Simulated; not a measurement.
# GeS: the equilibrium cell

Aim: relax the cell and atoms of GeS.

Computed with an electronic-structure code (DFT PBEsol, scalar-relativistic, plane waves, PAW, unless a step's input says otherwise).

1 further run of the same task is left out (it didn't finish).

**1. The structure to begin with**

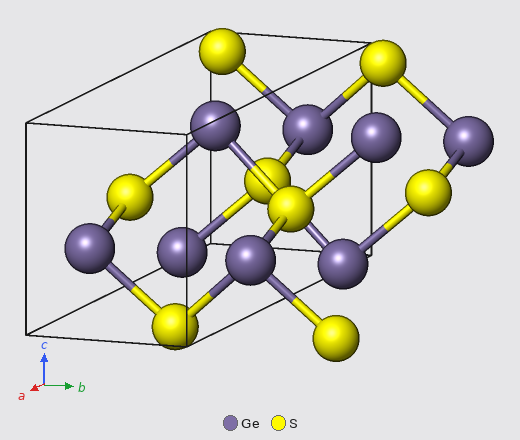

The starting structure, seen slightly off an axis (germanium purple, sulfur yellow). 1×2×1 cells are drawn.

As a file:

```
Ge S
1.0
    10.78075    0.00000    0.00000
     0.00000    3.60314    0.00000
     0.00000    0.00000    4.52313
Ge S
4 4
Direct
  0.87225 0.25000 0.36689
  0.12775 0.75000 0.63311
  0.62775 0.75000 0.86689
  0.37225 0.25000 0.13311
  0.65483 0.25000 0.51479
  0.34517 0.75000 0.48521
  0.84517 0.75000 0.01479
  0.15483 0.25000 0.98521
```

The structure comes from the Materials Project (structure only).

**2. Probe: one point at the start**

input.yaml reads:

```yaml
crystal:
  lattice:
    - [10.78075161, 0.0, 0.0]
    - [0.0, 3.60314037, 0.0]
    - [0.0, 0.0, 4.52312513]
  atoms:
    - { symbol: Ge, position: [0.87224634, 0.25, 0.36689105] }
    - { symbol: Ge, position: [0.12775366, 0.75, 0.63310895] }
    - { symbol: Ge, position: [0.62775366, 0.75, 0.86689105] }
    - { symbol: Ge, position: [0.37224634, 0.25, 0.13310895] }
    - { symbol: S, position: [0.65483072, 0.25, 0.51478817] }
    - { symbol: S, position: [0.34516928, 0.75, 0.48521183] }
    - { symbol: S, position: [0.84516928, 0.75, 0.01478817] }
    - { symbol: S, position: [0.15483072, 0.25, 0.98521183] }
basis:
  ecutwfc: 420
kpoints:
  mp_grid: { grid: [2, 6, 4] }
hamiltonian:
  xc: pbesol
scf:
  occupations: { method: gaussian, width: 0.1 }
output:
  forces: true
  stress: true
  eigenvalues: true
```

Launch:

```
> dft run input.yaml --threads 2 --pin off --max-ram 5120MiB --backend cpu --events-out ev --progress --plain --runs-dir out
```

Log, shortened:

```text
Warning: RAYON_NUM_THREADS=2 ignored (pool sized by the plan → 2); use --threads N
[...]
Pseudopotentials: kind: paw
Pseudopotential: Ge, paw, valence charge 14, recommended cutoff 420 eV (normal), Ge.paw
Pseudopotential: S, paw, valence charge 6, recommended cutoff 420 eV (normal), S.paw
Functional definition: PBEsol
[...]
Crystal: 8 atoms, lattice volume = 175.699 Å³
Basis set: ecut = 420 eV, 3451 PW (Γ), exchange–correlation on 150×50×64 points (8 copies of the dense FFT grid, shifted against one another)
Bands: 48, of which v1, the nominal top of the filled ones, is band 40 counted from 1 (39 counted from 0)
Symmetry: 8 space group operations
Space group: Pnma (ITA 62), of the structure as read, at distance tolerance 5.6e-5 Å
[...]
E sigma→0 (E₀):  -20555.814488 eV
Fermi energy:    7.326593 eV
[...]
--- Forces (eV/Å), atoms counted from 1 ---
  atom   1  Ge     0.10961210     0.00000000     0.12751954
  atom   2  Ge    -0.10961210     0.00000000    -0.12751954
  atom   3  Ge    -0.10961210     0.00000000     0.12751954
  atom   4  Ge     0.10961210     0.00000000    -0.12751954
  atom   5  S     -0.03966348     0.00000000    -0.13437176
  atom   6  S      0.03966348     0.00000000     0.13437176
  atom   7  S      0.03966348     0.00000000    -0.13437176
  atom   8  S     -0.03966348     0.00000000     0.13437176
[...]
--- Stress (GPa, compression-positive) ---
       -1.346900       0.000000       0.000000
        0.000000      -1.190048       0.000000
        0.000000       0.000000      -1.538006
  P = ⅓ Tr σ = -1.3583 GPa (-13.583 kbar)
--- Band table (eV; the first three rows and the last of 24) ---
[...]
```

Wall time 7.5 s (2 threads of Arm Neoverse V1, shared host); peak memory 0.5 GiB.

From the probe: pressure -1.4 GPa, largest force 0.17 eV/Å, gap on this mesh 1.07 eV. By this gap the next run takes a mesh of 4×8×6 and a smearing of 0.02 eV.

(Continued in part 2 of 3.)
